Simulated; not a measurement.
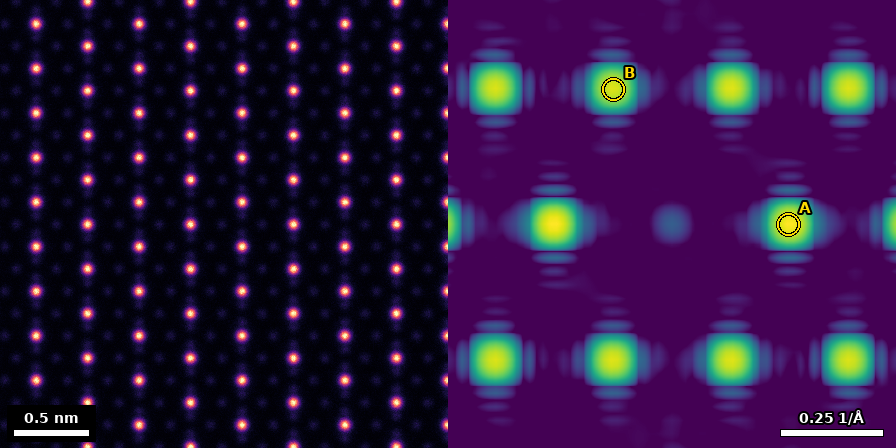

HAADF-like image of MnF₂ (P4_2/mnm, No. 136) along [111]. The image is simulated as a sum over atoms of Z^1.6, blurred by a 0.57 Å probe (no channelling). The probe carries 25 % of its weight in a tail 2.5 times as wide. Shot noise was added. Model: the input geometry of an electronic-structure calculation (not necessarily at equilibrium).

The right panel is the modulus of the image's Fourier transform on a logarithmic scale.

a = 4.873 Å, b = 4.873 Å, c = 3.310 Å, α = 90.00°, β = 90.00°, γ = 90.00°

Index the marked spots and give their plane spacings (the zone axis points at the viewer; indices equivalent by symmetry, or all signs reversed, are as good).

A: (-1 1 0), d = 3.45 Å; B: (0 -1 1), d = 2.74 Å. A and B enclose 113°, and every spot obeys the zone law hu + kv + lw = 0 for [111].

The run behind this (12 atoms in its input) took 4.4 s of wall time on 4 threads of Arm Neoverse V1, with a peak memory of 0.64 GiB. The host was shared, so the time is rough. The program was a development build.
